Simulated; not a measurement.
## Run report: Ti, geometry relaxation

System: Ti (1 atom in the cell).
Method: DFT PBEsol, scalar-relativistic, plane waves, PAW, PAW set soft_1, no spin polarisation.

The structure derives from an entry of the Crystallography Open Database. Figures and captions count atoms from 1; the log counts them from 0 in places.

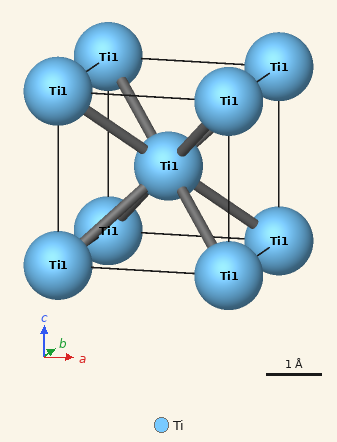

Fig. 1: The structure as given in the input (ball-and-stick view of the cell 2 times as large as that of the calculation, set on its symmetry axes, seen slightly off an axis; atoms are numbered from 1 in the order of the input). An atom can appear more than once, as a periodic image. Near neighbours in the periodic cell (some may lie outside the picture): Ti has 8 Ti at 2.84 Å.

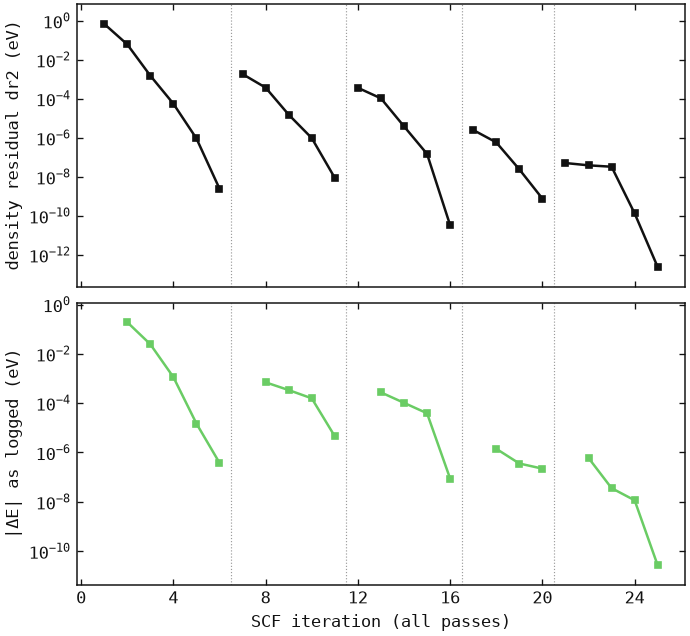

Fig. 2: Convergence of the self-consistent field: density residual dr2 and size of the energy change against the SCF iteration. The dotted lines part the SCF passes of the relaxation: geometry steps, rejected trials and re-solves on a re-selected basis. The 5 passes take 4 to 6 iterations each, 25 in all.

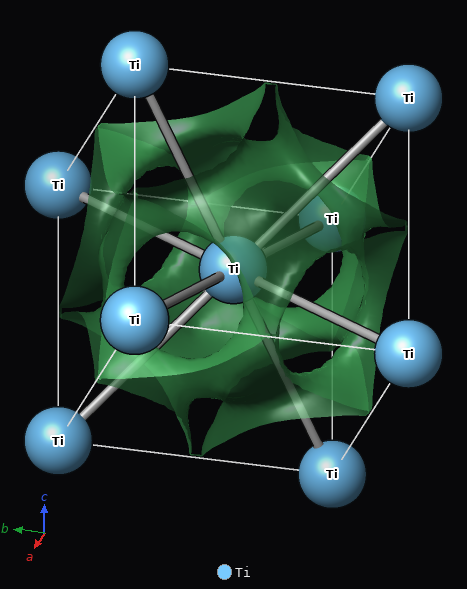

Fig. 3: Isosurface of the ELF at 0.45 (green), seen at an oblique angle. Only the valence region is drawn (cores and ρ < 0.01 e/Å³ removed). Sticks mark near contacts. The outline is the cell set on symmetry axes. Values along some short contacts: Ti–Ti (2.78 Å): the ELF is about 0.20 at the midpoint; no shared electron pair. In a PAW calculation such maps are meaningful between the atoms, not at the nuclei.

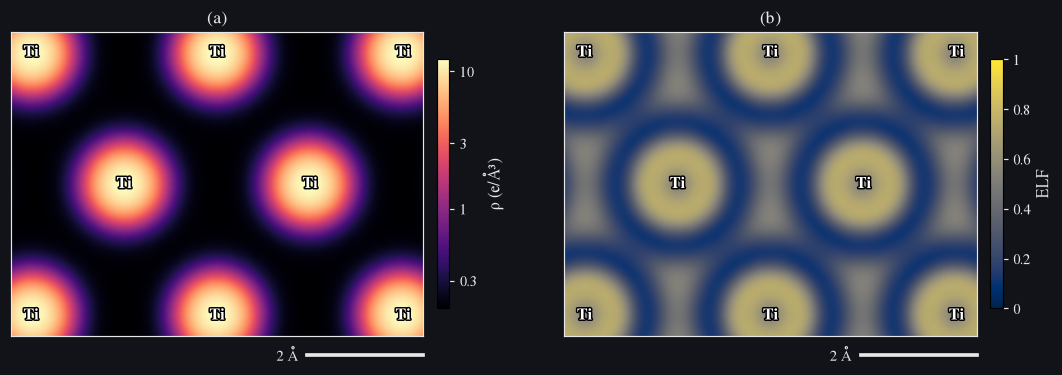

Fig. 4: (a) valence pseudo-density; (b) electron localisation function on the (101) plane of the conventional cell. The section cuts through Ti sites. Ti–Ti (2.78 Å): ρ is about 0.2 e/Å³ halfway; the ELF is about 0.15 at the midpoint (no shared electron pair). Away from the nuclei the density in this plane falls to 0.19 e/Å³ at its lowest. The ELF has a maximum of about 0.55 in the space between the atoms. The strong features right at Ti lie inside the PAW spheres (semicore, d or f shells) and say nothing about bonding.

These pictures come from the run below.

### Input file
```yaml
crystal:
  lattice:
    - [-1.641, 1.641, 1.641]
    - [1.641, -1.641, 1.641]
    - [1.641, 1.641, -1.641]
  atoms:
    - { symbol: Ti, position: [0.0, 0.0, 0.0] }
basis:
  ecutwfc: 420
kpoints:
  mp_grid: { grid: [18, 18, 18] }
hamiltonian:
  xc: pbesol
  pseudopotentials: { kind: paw, paw: { folder: soft_1 } }
scf:
  occupations: { method: gaussian, width: 0.1 }
output:
  forces: true
  stress: true
  eigenvalues: true
  write_density: true
  write_potential: true
  elf: true
  volumetric_format: npy
relax:
  adjacent_minimum: "off"
  f_tol: 0.005
  max_steps: 80
  cell: { stress_tol: 0.05 }
```

Run as:
```bash
dft run input.yaml --threads 1 --pin off --max-ram 3072MiB --backend cpu --events-out ev --progress --plain --runs-dir out
```

### Output
```
Warning: [file] the record states the generating functional pbe (its physics header spells it `PBE`), which answers neither for hamiltonian.xc's functional nor for the pbesol family's — results may be inconsistent (PPs are generated against a specific XC)
Engine: dft, x86_64-unknown-linux-gnu
Pseudopotentials: kind: paw
Pseudopotential: Ti, paw, valence charge 12, recommended cutoff 420 eV (normal), [file]
Functional definition: PBEsol
  exchange = pbesol_x
  correlation = pbesol_c
Crystal: 1 atoms, lattice volume = 17.676 Å³
Basis set: ecut = 420 eV, 369 PW (Γ), exchange–correlation on 40×40×40 points (8 copies of the dense FFT grid, shifted against one another)
Bands: 10, of which v1, the nominal top of the filled ones, is band 6 counted from 1 (5 counted from 0)
Symmetry: 48 space group operations
Space group: Im-3m (ITA 229), of the structure as read, at distance tolerance 2.6e-5 Å
k-points: 195 of 5832
Non-local potential: Ti, projectors of the file, l = 0: 3, l = 1: 2, l = 2: 3, l = 3: 1
PAW form: soft (Blöchl's): semilocal exchange-correlation on the pseudo side does not see the compensation charge
PAW frozen core: Ti, regenerated for the run's functional, and the local potential with it (the file was generated under x = pbe(κ = 0.804, μ = 0.2195149727645171), c = pbe(β = 0.06672455060314922))
PAW one-centre angular grid: Ti, 590 points (default); XC on 64 Gauss nodes
Initial density: superposition of atomic densities (chi_scale 0.1, normalization cell)
Initial wavefunctions: pseudopotential atomic-orbital guess
Functional: x = pbesol(κ = 0.804, μ = 0.12345679012345678), c = pbesol(β = 0.046)
SCF iter   1: F=—  HF=-2473.993761 eV  |F-HF|=—  |Δ(HF+E_count)|=         —  Δρ=5.99e-2  dr2=6.90e-1  ethr=3.10e-3  ⟨swp⟩=4.2  Hψ=9949  notcnv=0
preconditioner: auto → none  [metal: Δε(μ)=0.022 eV  Ē_g=4.471 eV  σ=0.100 eV  W_gap=0.12  n_scr=0 (ndim 8)  ℏωp=17.7 eV  f_vac=0.000  D(μ)=2.31/eV (n_scr^D=42)]
SCF iter   2: F=—  HF=-2473.802083 eV  |F-HF|=—  |Δ(HF+E_count)|=   1.92e-1  Δρ=2.15e-2  dr2=6.13e-2  ethr=3.10e-3  ⟨swp⟩=2.9  Hψ=5421  notcnv=0  defer=24
SCF iter   3: F=—  HF=-2473.777573 eV  |F-HF|=—  |Δ(HF+E_count)|=   2.45e-2  Δρ=3.40e-3  dr2=1.53e-3  ethr=5.11e-4  ⟨swp⟩=2.2  Hψ=3532  notcnv=0  defer=24
SCF iter   4: F=—  HF=-2473.776431 eV  |F-HF|=—  |Δ(HF+E_count)|=   1.14e-3  Δρ=6.66e-4  dr2=5.57e-5  ethr=1.27e-5  ⟨swp⟩=2.1  Hψ=3045  notcnv=0  defer=24
SCF iter   5: F=—  HF=-2473.776416 eV  |F-HF|=—  |Δ(HF+E_count)|=   1.49e-5  Δρ=8.56e-5  dr2=9.25e-7  ethr=4.65e-7  ⟨swp⟩=2.0  Hψ=2887  notcnv=0  defer=24
SCF iter   6: F=-2473.776415 eV  HF=-2473.776415 eV  |F-HF|=3.44e-9  |Δ(HF+E_count)|=   3.80e-7  Δρ=4.61e-6  dr2=2.47e-9  ethr=8.33e-10  ⟨swp⟩=8.3  Hψ=12554  notcnv=0
SCF 1 converged in 6 iterations: F = -2473.776415 eV  dr2 = 2.47e-9
  greatest PAW one-centre occupation: 0.999 electrons in one spin orbital (limit 2), on the Ti atom at site 0 (counted from 0), in its partial waves of l = 0
relax step   1: F+E_penalty+E_count = -2473.77641540 eV  Δ(F+E_penalty+E_count) = +0.000e0 eV  max|allowed force component| = 0.000e0 eV/Å  Δτ_max = 0.0000 Å  P = -6.773 GPa  Ω = 17.676 Å³  (6 SCF iters, dr2 threshold 1.00e-7 eV, accepted)
Crystal: 1 atoms, lattice volume = 15.565 Å³
Basis set: ecut = 420 eV, 321 PW (Γ), exchange–correlation on 40×40×40 points (8 copies of the dense FFT grid, shifted against one another)
Initial density: handed on by an earlier stage of this run
Initial wavefunctions: those handed on with the density
iter 1 solved again at ethr=1.52e-5 eV; its pass at ethr=3.10e-3 eV (dr2=1.82e-3 eV) is discarded
SCF iter   1: F=—  HF=-2473.779197 eV  |F-HF|=—  |Δ(HF+E_count)|=         —  Δρ=3.43e-3  dr2=1.84e-3  ethr=1.52e-5  ⟨swp⟩=1.0  Hψ=13231  notcnv=0
preconditioner: auto → none  [metal: Δε(μ)=0.009 eV  Ē_g=4.644 eV  σ=0.100 eV  W_gap=0.05  n_scr=0 (ndim 8)  ℏωp=18.8 eV  f_vac=0.000  D(μ)=2.10/eV (n_scr^D=42)]
SCF iter   2: F=—  HF=-2473.779896 eV  |F-HF|=—  |Δ(HF+E_count)|=   6.99e-4  Δρ=2.21e-3  dr2=3.72e-4  ethr=1.52e-5  ⟨swp⟩=2.3  Hψ=3001  notcnv=0
SCF iter   3: F=—  HF=-2473.780235 eV  |F-HF|=—  |Δ(HF+E_count)|=   3.39e-4  Δρ=6.11e-4  dr2=1.53e-5  ethr=3.10e-6  ⟨swp⟩=2.8  Hψ=3080  notcnv=0
SCF iter   4: F=—  HF=-2473.780391 eV  |F-HF|=—  |Δ(HF+E_count)|=   1.57e-4  Δρ=1.41e-4  dr2=9.65e-7  ethr=1.27e-7  ⟨swp⟩=2.0  Hψ=2370  notcnv=0
SCF iter   5: F=-2473.780396 eV  HF=-2473.780396 eV  |F-HF|=4.19e-8  |Δ(HF+E_count)|=   4.52e-6  Δρ=1.35e-5  dr2=8.74e-9  ethr=8.33e-10  ⟨swp⟩=7.9  Hψ=11388  notcnv=0
SCF 2 converged in 5 iterations: F = -2473.780396 eV  dr2 = 8.74e-9
relax step   2: F+E_penalty+E_count = -2473.78039574 eV  Δ(F+E_penalty+E_count) = -3.980e-3 eV  max|allowed force component| = 0.000e0 eV/Å  Δτ_max = 0.0000 Å  P = +7.522 GPa  Ω = 15.565 Å³  energy of the carried Pulay correction = +4.160e-4 eV  (5 SCF iters, dr2 threshold 1.00e-7 eV, accepted)
Crystal: 1 atoms, lattice volume = 16.609 Å³
iter 1 solved again at ethr=2.98e-6 eV; its pass at ethr=3.10e-3 eV (dr2=3.57e-4 eV) is discarded
SCF iter   1: F=—  HF=-2473.801449 eV  |F-HF|=—  |Δ(HF+E_count)|=         —  Δρ=1.51e-3  dr2=3.65e-4  ethr=2.98e-6  ⟨swp⟩=1.3  Hψ=13214  notcnv=0
preconditioner: auto → none  [metal: Δε(μ)=0.008 eV  Ē_g=4.319 eV  σ=0.100 eV  W_gap=0.05  n_scr=0 (ndim 8)  ℏωp=18.2 eV  f_vac=0.000  D(μ)=2.21/eV (n_scr^D=42)]
SCF iter   2: F=—  HF=-2473.801723 eV  |F-HF|=—  |Δ(HF+E_count)|=   2.73e-4  Δρ=1.12e-3  dr2=1.05e-4  ethr=2.98e-6  ⟨swp⟩=2.3  Hψ=3025  notcnv=0
SCF iter   3: F=—  HF=-2473.801826 eV  |F-HF|=—  |Δ(HF+E_count)|=   1.03e-4  Δρ=2.50e-4  dr2=3.86e-6  ethr=8.77e-7  ⟨swp⟩=2.8  Hψ=3122  notcnv=0
SCF iter   4: F=—  HF=-2473.801864 eV  |F-HF|=—  |Δ(HF+E_count)|=   3.88e-5  Δρ=2.98e-5  dr2=1.48e-7  ethr=3.22e-8  ⟨swp⟩=2.0  Hψ=3157  notcnv=0
SCF iter   5: F=-2473.801864 eV  HF=-2473.801864 eV  |F-HF|=4.46e-11  |Δ(HF+E_count)|=   8.73e-8  Δρ=1.02e-6  dr2=3.30e-11  ethr=8.33e-10  ⟨swp⟩=7.2  Hψ=10969  notcnv=0
SCF 3 converged in 5 iterations: F = -2473.801864 eV  dr2 = 3.30e-11
relax step   3: F+E_penalty+E_count = -2473.80186422 eV  Δ(F+E_penalty+E_count) = -2.147e-2 eV  max|allowed force component| = 0.000e0 eV/Å  Δτ_max = 0.0000 Å  P = -0.513 GPa  Ω = 16.609 Å³  energy of the carried Pulay correction = +2.039e-4 eV  (5 SCF iters, dr2 threshold 1.00e-7 eV, accepted)
Crystal: 1 atoms, lattice volume = 16.535 Å³
iter 1 solved again at ethr=1.60e-8 eV; its pass at ethr=3.10e-3 eV (dr2=1.92e-6 eV) is discarded
SCF iter   1: F=—  HF=-2473.801998 eV  |F-HF|=—  |Δ(HF+E_count)|=         —  Δρ=1.20e-4  dr2=2.51e-6  ethr=1.60e-8  ⟨swp⟩=2.0  Hψ=13081  notcnv=0
preconditioner: auto → none  [metal: Δε(μ)=0.003 eV  Ē_g=4.350 eV  σ=0.100 eV  W_gap=0.02  n_scr=0 (ndim 8)  ℏωp=18.3 eV  f_vac=0.000  D(μ)=2.19/eV (n_scr^D=42)]
SCF iter   2: F=—  HF=-2473.802000 eV  |F-HF|=—  |Δ(HF+E_count)|=   1.41e-6  Δρ=8.18e-5  dr2=5.81e-7  ethr=1.60e-8  ⟨swp⟩=2.0  Hψ=3095  notcnv=0
SCF iter   3: F=—  HF=-2473.802000 eV  |F-HF|=—  |Δ(HF+E_count)|=   3.57e-7  Δρ=2.28e-5  dr2=2.41e-8  ethr=8.33e-10  ⟨swp⟩=4.7  Hψ=9623  notcnv=0
SCF iter   4: F=-2473.802000 eV  HF=-2473.802000 eV  |F-HF|=2.09e-9  |Δ(HF+E_count)|=   2.21e-7  Δρ=3.01e-6  dr2=7.63e-10  ethr=2.01e-10  ⟨swp⟩=7.0  Hψ=10992  notcnv=0
SCF 4 converged in 4 iterations: F = -2473.802000 eV  dr2 = 7.63e-10
relax step   4: F+E_penalty+E_count = -2473.80200017 eV  Δ(F+E_penalty+E_count) = -1.359e-4 eV  max|allowed force component| = 0.000e0 eV/Å  Δτ_max = 0.0000 Å  P = -0.017 GPa  Ω = 16.535 Å³  energy of the carried Pulay correction = +2.183e-4 eV  (4 SCF iters, dr2 threshold 1.00e-7 eV, accepted)
Initial wavefunctions: pseudopotential atomic-orbital guess (no wavefunctions were taken with the density)
iter 1 solved again at ethr=9.78e-10 eV; its pass at ethr=3.10e-3 eV (dr2=1.17e-7 eV) is discarded
SCF iter   1: F=—  HF=-2473.801706 eV  |F-HF|=—  |Δ(HF+E_count)|=         —  Δρ=5.27e-5  dr2=5.07e-8  ethr=9.78e-10  ⟨swp⟩=3.0  Hψ=16081  notcnv=0
preconditioner: auto → none  [metal: Δε(μ)=0.002 eV  Ē_g=4.349 eV  σ=0.100 eV  W_gap=0.01  n_scr=0 (ndim 8)  ℏωp=18.3 eV  f_vac=0.000  D(μ)=2.19/eV (n_scr^D=42)]
SCF iter   2: F=—  HF=-2473.801707 eV  |F-HF|=—  |Δ(HF+E_count)|=   6.01e-7  Δρ=2.96e-5  dr2=3.87e-8  ethr=4.23e-10  ⟨swp⟩=2.0  Hψ=3098  notcnv=0
SCF iter   3: F=—  HF=-2473.801707 eV  |F-HF|=—  |Δ(HF+E_count)|=   3.58e-8  Δρ=1.45e-5  dr2=3.28e-8  ethr=3.22e-10  ⟨swp⟩=2.5  Hψ=2761  notcnv=0
SCF iter   4: F=—  HF=-2473.801707 eV  |F-HF|=—  |Δ(HF+E_count)|=   1.15e-8  Δρ=1.42e-6  dr2=1.33e-10  ethr=2.74e-10  ⟨swp⟩=2.1  Hψ=2896  notcnv=0
SCF iter   5: F=-2473.801707 eV  HF=-2473.801707 eV  |F-HF|=1.36e-12  |Δ(HF+E_count)|=  2.64e-11  Δρ=8.60e-8  dr2=2.36e-13  ethr=1.00e-12  ⟨swp⟩=3.3  Hψ=7612  notcnv=0
SCF 5 converged in 5 iterations: F = -2473.801707 eV  dr2 = 2.36e-13
relax step   5: F+E_penalty+E_count = -2473.80170670 eV  Δ(F+E_penalty+E_count) = +2.935e-4 eV  max|allowed force component| = 0.000e0 eV/Å  Δτ_max = 0.0000 Å  P = +0.004 GPa  Ω = 16.535 Å³  stress off target by 3.59e-3 GPa  SCF on the basis re-selected at this cell (its energy is not comparable with the rows above)  (5 SCF iters)
basis re-selected at this cell: Δ(F+E_penalty+E_count) = +2.935e-4 eV, ΔP = +0.021 GPa vs the last step (what re-selecting the basis moved, of the pressure what is left beyond the Pulay correction that the steps carried, after the strain that the cell walked since its last selection, with what the two solves' SCF thresholds leave and, on support functions, any second-order correction that the steps lacked; it is no measure of the basis error at this ecutwfc). This SCF's stress stands 3.59e-3 GPa from its target on what of the cell is left free (relax.cell.stress_tol is 5.00e-2 GPa) and its largest allowed force component is 0.00e0 eV/Å (relax.f_tol is 5.00e-3 eV/Å): within both
SCF converged after 5 iterations
Free energy (F): -2473.801707 eV
Harris-Foulkes:  -2473.801707 eV  (|F-HF|=1.36e-12)
Internal energy: -2473.790750 eV  (E = F + TS)
E sigma→0 (E₀):  -2473.796229 eV
Entropy (-TS):   -0.010956 eV (-10.956 meV/atom)
Fermi energy:    13.677374 eV
--- Per-component energies (eV) ---
  E_band       = -148.082322
  E_kinetic    = 282.437191
  E_local      = -846.878563  (includes V_loc(G=0)·N_el)
  E_nonlocal   = 62.286674
  E_hartree    = 336.778693
  E_xc         = -115.467837
  E_vxc        = -145.281348  (∫ρ·V_xc dr)
  E_paw        = -1017.613772  (= ΣΔE_a)
  E_vpaw       = -174.203578  (= ΣTr[D̂ρ^β])
  E_aug_tail   = -0.000077  (compensation charges beyond the density's cutoff)
  E_ewald      = -1175.472444
  E_core_change = 0.139385  (= ΣΔE_core)
  E_smearing   = -0.010956  (= −TS)
  E_closure    = -0.000000  (closes the sum)
  Σ components = -2473.801707   (vs F -2473.801707, Δ=0.00e0)
--- Forces (eV/Å), atoms counted from 1 ---
  atom   1  Ti    -0.00000000     0.00000000    -0.00000000
  max |Σ_I F_I| component: 5.03e-32 eV/Å
--- Stress (GPa, compression-positive) ---
        0.003589       0.000000       0.000000
        0.000000       0.003589       0.000000
       -0.000000       0.000000       0.003589
  P = ⅓ Tr σ = 0.0036 GPa (0.036 kbar)
--- Band table (eV; the first three rows and the last of 195) ---
  k-point 0: bands = ["-42.4770", "-18.3841", "-18.3841", "-18.3841", "7.6561", "14.7103", "14.7103", "14.7103", "16.5994", "16.5994"]
  k-point 1: bands = ["-42.4721", "-18.4095", "-18.3918", "-18.3843", "7.7668", "14.6577", "14.6965", "14.7933", "16.5362", "16.6024"]
  k-point 2: bands = ["-42.4580", "-18.4822", "-18.4140", "-18.3848", "8.0904", "14.5098", "14.6356", "15.0375", "16.3922", "16.6137"]
  k-point 194: bands = ["-42.1979", "-18.9315", "-18.9315", "-18.9315", "11.3993", "11.3993", "17.8793", "17.8793", "17.8793", "22.4312"]
--- Relaxed structure (4 steps of the walk, 4 accepted, 1 SCFs on fresh bases) ---
  F+E_penalty+E_count = -2473.80170670 eV   max|allowed force component| = 0.000e0 eV/Å   (the final SCF, on the basis selected at the relaxed cell)
  cell:  # Å, volume = 16.5354 Å³
    - [-1.6049139932806122, 1.6049139932806122, 1.6049139932806122]
    - [1.6049139932806122, -1.6049139932806122, 1.6049139932806122]
    - [1.6049139932806122, 1.6049139932806122, -1.6049139932806122]
  atoms:
    - { symbol: Ti, position: [0.0, 0.0, 0.0] }
```

### Trajectory as extended XYZ (Å, eV, eV/Å), 5 frames, from step=1 to step=5
```
1
Lattice="-1.6410 1.6410 1.6410 1.6410 -1.6410 1.6410 1.6410 1.6410 -1.6410" Properties=species:S:1:pos:R:3:forces:R:3 step=1 energy=-2473.77641 pressure_GPa=-6.77
Ti    0.0000    0.0000    0.0000    0.0000   0.0000   0.0000
1
Lattice="-1.5729 1.5729 1.5729 1.5729 -1.5729 1.5729 1.5729 1.5729 -1.5729" Properties=species:S:1:pos:R:3:forces:R:3 step=2 energy=-2473.78040 pressure_GPa=7.52
Ti    0.0000    0.0000    0.0000    0.0000   0.0000   0.0000
1
Lattice="-1.6073 1.6073 1.6073 1.6073 -1.6073 1.6073 1.6073 1.6073 -1.6073" Properties=species:S:1:pos:R:3:forces:R:3 step=3 energy=-2473.80186 pressure_GPa=-0.51
Ti    0.0000    0.0000    0.0000    0.0000   0.0000   0.0000
1
Lattice="-1.6049 1.6049 1.6049 1.6049 -1.6049 1.6049 1.6049 1.6049 -1.6049" Properties=species:S:1:pos:R:3:forces:R:3 step=4 energy=-2473.80200 pressure_GPa=-0.02
Ti    0.0000    0.0000    0.0000    0.0000   0.0000   0.0000
1
Lattice="-1.6049 1.6049 1.6049 1.6049 -1.6049 1.6049 1.6049 1.6049 -1.6049" Properties=species:S:1:pos:R:3:forces:R:3 step=5 energy=-2473.80171 pressure_GPa=0.00
Ti    0.0000    0.0000    0.0000    0.0000   0.0000   0.0000
```

### Results in brief

```tsv
quantity	value
outcome	converged
space group (tolerance 0.01 Å)	Im-3m (229)
electrons treated	12
free energy	−2473.8017 eV
Fermi energy	13.677 eV
gap on the k-point mesh	none (metallic)
pressure	0.00 GPa
final volume	16.54 Å³
largest force (length of the vector) at the end	under 0.001 eV/Å
final cell	a = 2.780 Å, b = 2.780 Å, c = 2.780 Å, α = 109.47°, β = 109.47°, γ = 109.47°
hardware	1 thread of Intel Xeon @ 2.50GHz (Skylake/Cascade Lake), 32 GiB of memory available, shared host
wall time	12 s
peak memory	0.4 GiB
```

### Notes

Warnings of the run: the PAW datasets were made with another functional.
